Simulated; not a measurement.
ZrSiO4 and related structures: several calculations on one system

## 1. Relaxation

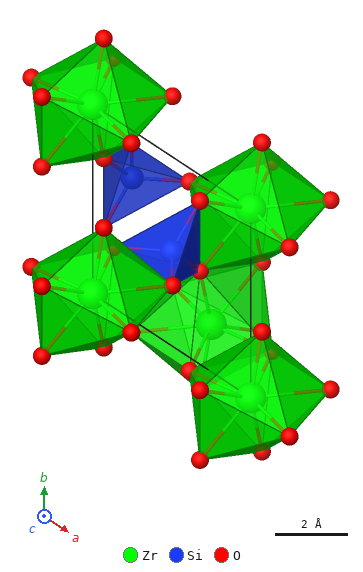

Starting structure of crystalline ZrSiO$_{4}$ (set up in I4_1/amd). Style: polyhedral. Shown: the cell of the calculation, along the c axis.

The calculation used an electronic-structure code, DFT PBE, scalar-relativistic, plane waves, PAW.

Input
```yaml
crystal:
  lattice:
    - [-3.3099207021, 3.3099207021, 2.9976661022]
    - [3.3099207021, -3.3099207021, 2.9976661022]
    - [3.3099207021, 3.3099207021, -2.9976661022]
  atoms:
    - { symbol: Zr, position: [0.0, 0.0, 0.0] }
    - { symbol: Zr, position: [0.75, 0.25, 0.5] }
    - { symbol: Si, position: [0.5, 0.5, 0.0] }
    - { symbol: Si, position: [0.25, 0.75, 0.5] }
    - { symbol: O, position: [0.13667733, 0.32070008, 0.81597725] }
    - { symbol: O, position: [0.07070008, 0.75472283, 0.68402275] }
    - { symbol: O, position: [0.07070008, 0.38667733, 0.31597725] }
    - { symbol: O, position: [0.50472283, 0.32070008, 0.18402275] }
    - { symbol: O, position: [0.67929992, 0.49527717, 0.81597725] }
    - { symbol: O, position: [0.61332267, 0.92929992, 0.68402275] }
    - { symbol: O, position: [0.24527717, 0.92929992, 0.31597725] }
    - { symbol: O, position: [0.67929992, 0.86332267, 0.18402275] }
basis:
  ecutwfc: 420
kpoints:
  mp_grid: { grid: [6, 6, 6] }
hamiltonian:
  xc: pbe
scf:
  occupations: { method: gaussian, width: 0.02 }
output:
  forces: true
  stress: true
  eigenvalues: true
  write_density: true
  write_potential: true
  elf: true
  volumetric_format: npy
relax:
  adjacent_minimum: "off"
  f_tol: 0.005
  max_steps: 80
  cell: { stress_tol: 0.05 }
```

Run as
```bash
dft run input.yaml --threads 4 --pin off --max-ram 10240MiB --backend cpu --events-out ev --progress --plain --runs-dir out
```

**Where does the relaxation end?**

The largest moves relative to the cell, 0.006 Å, are those of 8 atoms (O5, O6, O7, O8 and others). O8 goes roughly along [−3 −2 0]. Zr and Si stay in place. The volume changes by +2.2 %, with a = b = c 5.559 → 5.600 Å (+0.8 %), γ 114.7° → 114.9°. Near-neighbour distances that change, for instance: Zr1–O10 2.134 → 2.153 Å, Si3–O12 1.625 → 1.639 Å, Zr1–O12 2.276 → 2.283 Å. The space group stays I4_1/amd (No. 141). The energy falls by 4.1 meV per atom in 7 accepted moves (9 points after the start). Largest force component: 0.25 eV/Å at the start, 0.00023 eV/Å at the end. Pressure: 5.17 GPa at the start and 0.00 GPa at the end. At 2 points the geometry stayed and the basis and grid were re-selected for the new cell (energy shift of 1.1 meV per atom at most each time). Cost: 40 s on 4 threads of Arm Neoverse V1, on a shared host, peak memory 0.61 GiB.

Step by step:

```csv
step,"E − E(0), meV/atom","largest force component, eV/Å","pressure, GPa","volume, Å³/atom",note
0,0.00,0.2466,5.17,10.947,
1,-2.26,0.2368,0.87,11.156,
2,-2.93,0.0338,0.07,11.176,
3,-2.96,0.0163,0.00,11.178,
4,-2.97,0.0078,-0.02,11.179,
5,-2.97,0.0038,-0.01,11.180,
6,-2.97,0.0000,0.00,11.180,
7,-4.08,0.0008,0.18,11.180,"same geometry, new basis"
8,-4.04,0.0002,0.00,11.191,
9,-4.09,0.0002,0.00,11.191,"same geometry, new basis"
```

After the run, drawn alike:

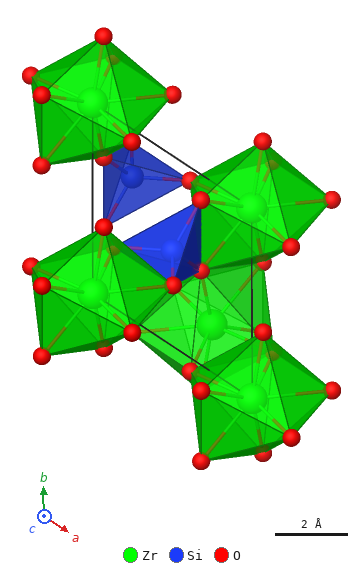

## 2. Relaxation

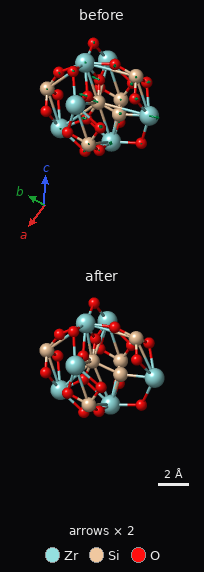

The structure of a defect cell of composition Zr₈Si₉O₃₁ before (top) and after (bottom) a relaxation, at one scale. The green arrows give the displacements, magnified 2 times.

A ball-and-stick model of the atoms within 4.2 Å of the atom that moves most (axes of the cell of the calculation (origin shifted)), seen from a free direction.

Case: Si on a O site (h), charge +0, atoms relaxed at the host's cell.

These are results of DFT PBE, scalar-relativistic, plane waves, PAW, not measurements. (plane-wave cutoff 420 eV; k-point mesh 2 × 2 × 2; occupations gaussian; smearing width 0.01 eV; mesh shifted by (0.5, 0.5, 0.5); no spin polarisation; atoms relaxed in a fixed cell; force threshold 0.025 eV/Å; at most 45 steps)

**Describe what moved and what it gained.**

After 7 geometry steps the energy has fallen by 7.912 eV per cell of the calculation. Largest force component: 20 eV/Å at the start, 0.0086 eV/Å at the end. The atom that moves furthest is a Si atom (0.42 Å roughly along [1 1 1]). By element the largest moves are Si 0.42 Å, Zr 0.39 Å, O 0.31 Å. The cell stays as it was. Near-neighbour distances that change, for instance: Si–Zr 3.663 → 4.471 Å, Si–Si 1.639 → 2.122 Å, Si–Zr 3.012 → 3.373 Å, Zr–Zr 3.663 → 3.318 Å. Bond angles that change, for instance: Zr–Si–O 131.5° → 147.9°, Zr–Si–Si 131.5° → 117.9°, Zr–Si–Zr 180.0° → 167.1°. Cost: 2.9 min on 4 threads of Arm Neoverse V1, with other jobs on the host, peak memory 1.9 GiB.

## 3. Defect

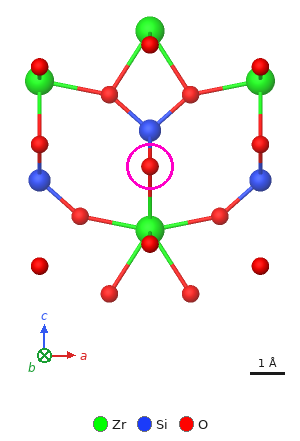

Perfect ZrSiO$_{4}$. A ball-and-stick model of the atoms within 4.6 Å of one point, in a slice 3.4 Å thick across the line of sight, seen along the b axis.

Computed with DFT PBE, scalar-relativistic, plane waves, PAW. Set-up: plane-wave cutoff 420 eV; k-point mesh 2 × 2 × 2; occupations gaussian; smearing width 0.01 eV; mesh shifted by (0.5, 0.5, 0.5); no spin polarisation. The cell is small and the k-mesh coarse, so the numbers are rough. A uniform background neutralises the charged cell. The axes drawn are those of the host's conventional cell.

An oxygen atom is replaced by silicon at the ringed place, in charge state −2. The supercell has 48 sites, and the atoms are relaxed at the host's cell.

Predict the relaxed surroundings of the defect.

In the host the O atom has 1 Si at 1.64 Å; the Si atom ends with 1 Si at 2.04 Å, 1 Zr at 2.33 Å. Of the host's atoms, a silicon atom moves furthest from its site, by 0.38 Å. The Si atom itself moves about 0.17 Å from where it was put, the exact value depending on how a shift of the host is counted.

The relaxed defect, seen from the same direction:

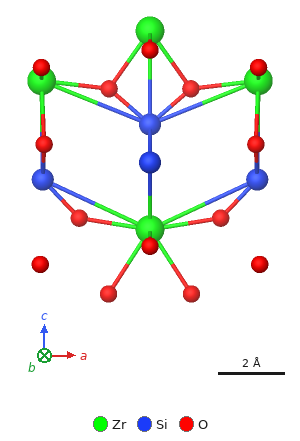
